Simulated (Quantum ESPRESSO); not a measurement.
# MgO: single-point calculation

MgO (2 atoms in the cell), computed with Kohn-Sham DFT of a periodic cell, PBE, SSSP 1.3 efficiency PBE, no spin polarisation (Quantum ESPRESSO 7.5).

The structure derives from a Materials Project entry.

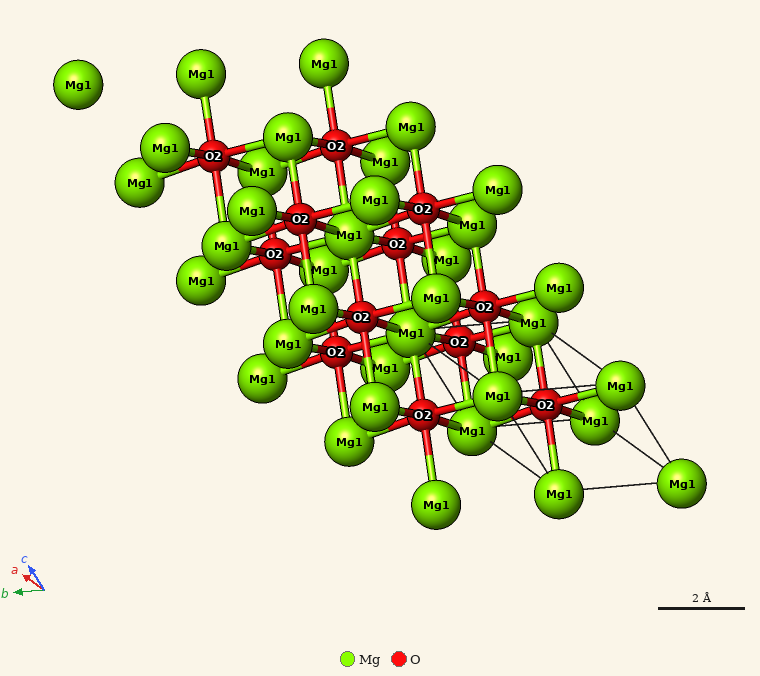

*The input geometry (ball-and-stick view of the cell of the calculation, repeated 2 × 2 × 3, seen at an oblique angle; atoms are numbered from 1 in the order of the input).*

Near neighbours in the crystal (not all of them lie inside the picture): Mg has 6 O at 2.01 to 2.18 Å; O has 6 Mg at 2.01 to 2.18 Å.

Input
```
&CONTROL
  calculation = 'scf'
  prefix = 'pwscf'
  outdir = './tmp'
  pseudo_dir = './pseudo'
  tprnfor = .true.
  tstress = .true.
  disk_io = 'nowf'
/
&SYSTEM
  ibrav = 0
  nat = 2
  ntyp = 2
  ecutwfc = 55
  ecutrho = 440
  nbnd = 9
  occupations = 'smearing'
  smearing = 'fd'
  degauss = 0.00367493
/
&ELECTRONS
  conv_thr = 4d-10
  electron_maxstep = 120
  mixing_beta = 0.5
/
ATOMIC_SPECIES
Mg    24.3050 Mg.pbe-n-kjpaw_psl.0.3.0.UPF
O     15.9990 O.pbe-n-kjpaw_psl.0.1.UPF
CELL_PARAMETERS angstrom
   0.0000000000    2.0970013927    2.0970013927
   2.0970013927    0.0000000000    2.0970013927
   2.0970013927    2.0970013927    0.0000000000
ATOMIC_POSITIONS crystal
Mg    -0.0164450000    0.0205070000   -0.0158170000
O      0.5022520000    0.4969790000    0.5069060000
K_POINTS automatic
11 11 11 0 0 0
```

Command:
```bash
OMP_NUM_THREADS=1 pw.x -in pw.in > pw.out
```

What the program printed
```
This program is part of the open-source Quantum ESPRESSO suite
     for quantum simulation of materials; please cite
         "P. Giannozzi et al., J. Phys.:Condens. Matter 21 395502 (2009);
         "P. Giannozzi et al., J. Phys.:Condens. Matter 29 465901 (2017);
         "P. Giannozzi et al., J. Chem. Phys. 152 154105 (2020);
          URL
     in publications or presentations arising from this work. More details at

     file Mg.pbe-n-kjpaw_psl.0.3.0.UPF: wavefunction(s)  3S renormalized
     file O.pbe-n-kjpaw_psl.0.1.UPF: wavefunction(s)  2P renormalized

     G-vector sticks info
     --------------------
     sticks:   dense  smooth     PW     G-vecs:    dense   smooth      PW
     Sum         955     475    151                19579     6855    1243

     Using Slab Decomposition

     bravais-lattice index     =            0
     lattice parameter (alat)  =       5.6042  a.u.
     unit-cell volume          =     124.4580 (a.u.)^3
     number of atoms/cell      =            2
     number of atomic types    =            2
     number of electrons       =         8.00
     number of Kohn-Sham states=            9
     kinetic-energy cutoff     =      55.0000  Ry
     charge density cutoff     =     440.0000  Ry
     scf convergence threshold =      4.0E-10
     mixing beta               =       0.5000
     number of iterations used =            8  plain     mixing
     Exchange-correlation= SLA  PW   PBX  PBC
                           (   1   4   3   4   0   0   0)

     celldm(1)=   5.604187  celldm(2)=   0.000000  celldm(3)=   0.000000
     celldm(4)=   0.000000  celldm(5)=   0.000000  celldm(6)=   0.000000

     crystal axes: (cart. coord. in units of alat)
               a(1) = (   0.000000   0.707107   0.707107 )
               a(2) = (   0.707107   0.000000   0.707107 )
               a(3) = (   0.707107   0.707107   0.000000 )

     reciprocal axes: (cart. coord. in units 2 pi/alat)
               b(1) = ( -0.707107  0.707107  0.707107 )
               b(2) = (  0.707107 -0.707107  0.707107 )
               b(3) = (  0.707107  0.707107 -0.707107 )

     PseudoPot. # 1 for Mg read from file:
     Mg.pbe-n-kjpaw_psl.0.3.0.UPF
     Pseudo is Projector augmented-wave + core cor, Zval =  2.0
     Generated using "atomic" code by A. Dal Corso  v.5.0.99 svn rev. 10869
     Shape of augmentation charge: PSQ
     Using radial grid of 1129 points,  4 beta functions with:
                l(1) =   0
                l(2) =   0
                l(3) =   1
                l(4) =   1
     Q(r) pseudized with 0 coefficients

     PseudoPot. # 2 for O  read from file:
     O.pbe-n-kjpaw_psl.0.1.UPF
     Pseudo is Projector augmented-wave + core cor, Zval =  6.0
     Generated using "atomic" code by A. Dal Corso  v.5.0.99 svn rev. 10869
     Shape of augmentation charge: BESSEL
     Using radial grid of 1095 points,  4 beta functions with:
                l(1) =   0
                l(2) =   0
                l(3) =   1
                l(4) =   1
     Q(r) pseudized with 0 coefficients

     atomic species   valence    mass     pseudopotential
     Mg                2.00    24.30500     Mg( 1.00)
     O                 6.00    15.99900     O ( 1.00)

     No symmetry found

   Cartesian axes

     site n.     atom                  positions (alat units)
         1        Mg     tau(   1) = (   0.0033163  -0.0228127   0.0028723  )
         2        O      tau(   2) = (   0.7098539   0.7135825   0.7065630  )

     number of k points=   666  Fermi-Dirac smearing, width (Ry)=  0.0037

     Number of k-points >= 100: set verbosity='high' to print them.

     Dense  grid:    19579 G-vectors     FFT dimensions: (  40,  40,  40)

     Smooth grid:     6855 G-vectors     FFT dimensions: (  27,  27,  27)

     Initial potential from superposition of free atoms

     starting charge       7.9991, renormalised to       8.0000
     Starting wfcs are    8 randomized atomic wfcs +    1 random wfcs

     Self-consistent Calculation

     iteration #  1     ecut=    55.00 Ry     beta= 0.50
     Davidson diagonalization with overlap
     ethr =  1.00E-02,  avg # of iterations =  5.2

     total energy              =     -75.41290376 Ry
     estimated scf accuracy    <       0.37635472 Ry

     iteration #  2     ecut=    55.00 Ry     beta= 0.50
     Davidson diagonalization with overlap
     ethr =  4.70E-03,  avg # of iterations =  1.9

     total energy              =     -75.52104230 Ry
     estimated scf accuracy    <       0.06882994 Ry

     iteration #  3     ecut=    55.00 Ry     beta= 0.50
     Davidson diagonalization with overlap
     ethr =  8.60E-04,  avg # of iterations =  1.2

     total energy              =     -75.53371984 Ry
     estimated scf accuracy    <       0.00335429 Ry

     iteration #  4     ecut=    55.00 Ry     beta= 0.50
     Davidson diagonalization with overlap
     ethr =  4.19E-05,  avg # of iterations =  5.0

     total energy              =     -75.53449313 Ry
     estimated scf accuracy    <       0.00019634 Ry

     iteration #  5     ecut=    55.00 Ry     beta= 0.50
     Davidson diagonalization with overlap
     c_bands:  1 eigenvalues not converged
     ethr =  2.45E-06,  avg # of iterations =  3.5

     total energy              =     -75.53459536 Ry
     estimated scf accuracy    <       0.00000097 Ry

     iteration #  6     ecut=    55.00 Ry     beta= 0.50
     Davidson diagonalization with overlap
     ethr =  1.21E-08,  avg # of iterations =  4.0

     total energy              =     -75.53459801 Ry
     estimated scf accuracy    <       0.00000033 Ry

     iteration #  7     ecut=    55.00 Ry     beta= 0.50
     Davidson diagonalization with overlap
     ethr =  4.10E-09,  avg # of iterations =  1.9

     total energy              =     -75.53459811 Ry
     estimated scf accuracy    <       0.00000001 Ry

     iteration #  8     ecut=    55.00 Ry     beta= 0.50
     Davidson diagonalization with overlap
     ethr =  1.69E-10,  avg # of iterations =  4.9

     End of self-consistent calculation

     Number of k-points >= 100: set verbosity='high' to print the bands.

     the Fermi energy is     7.9748 ev

!    total energy              =     -75.53459814 Ry
     total all-electron energy =      -551.435699 Ry
     estimated scf accuracy    <          3.3E-10 Ry
     smearing contrib. (-TS)   =       0.00000000 Ry
     internal energy E=F+TS    =     -75.53459814 Ry

     The total energy is F=E-TS. E is the sum of the following terms:
     one-electron contribution =      -9.13210341 Ry
     hartree contribution      =      10.18418770 Ry
     xc contribution           =      -9.35384926 Ry
     ewald contribution        =     -26.42858342 Ry
     one-center paw contrib.   =     -40.80424974 Ry

     convergence has been achieved in   8 iterations

     Forces acting on atoms (cartesian axes, Ry/au):

     atom    1 type  1   force =    -0.00037691    0.02109057   -0.00226487
     atom    2 type  2   force =     0.00037691   -0.02109057    0.00226487

     Total force =     0.030003     Total SCF correction =     0.000030

     Computing stress (Cartesian axis) and pressure

          total   stress  (Ry/bohr**3)                   (kbar)     P=       71.47
   0.00041738   0.00000072  -0.00000008           61.40        0.11       -0.01
   0.00000072   0.00062007   0.00000431            0.11       91.22        0.63
  -0.00000008   0.00000431   0.00042002           -0.01        0.63       61.79

=------------------------------------------------------------------------------=
   JOB DONE.
=------------------------------------------------------------------------------=
```

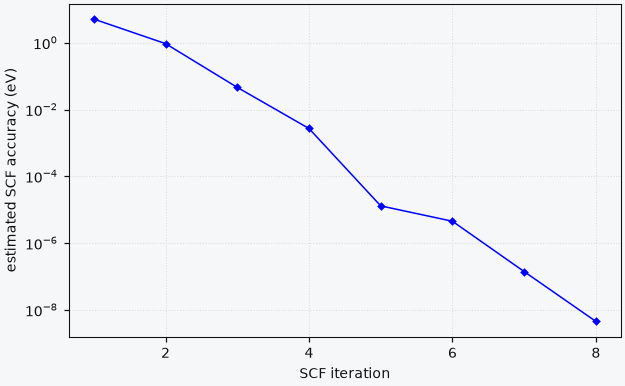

*Convergence of the self-consistent field: estimated SCF accuracy against the iteration.*

The field takes 8 iterations in all.

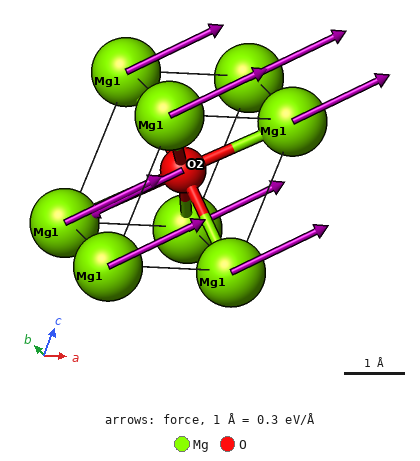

*Forces on the atoms as pink arrows (ball-and-stick view of the cell of the calculation, seen at an oblique angle; atoms are numbered from 1 in the order of the input).*

The largest act on Mg1 (0.55 eV/Å); O2 (0.55 eV/Å). The geometry is not a stationary point of this energy.

Key numbers

```csv
quantity,value
outcome,converged
space group (tolerance 0.01 Å),Cm (8)
electrons treated,8
free energy,−1027.7006 eV
Fermi energy,7.975 eV
gap on the k-point mesh,4.85 eV
pressure,7.15 GPa
largest force (length of the vector),0.545 eV/Å
hardware,"1 thread of Arm Neoverse V2, 128 GiB of memory available, shared host"
wall time,67 s
peak memory,0.12 GiB
```

Notes

The cell is under a pressure of 7.1 GPa at this level, so it is not at its volume of zero pressure.
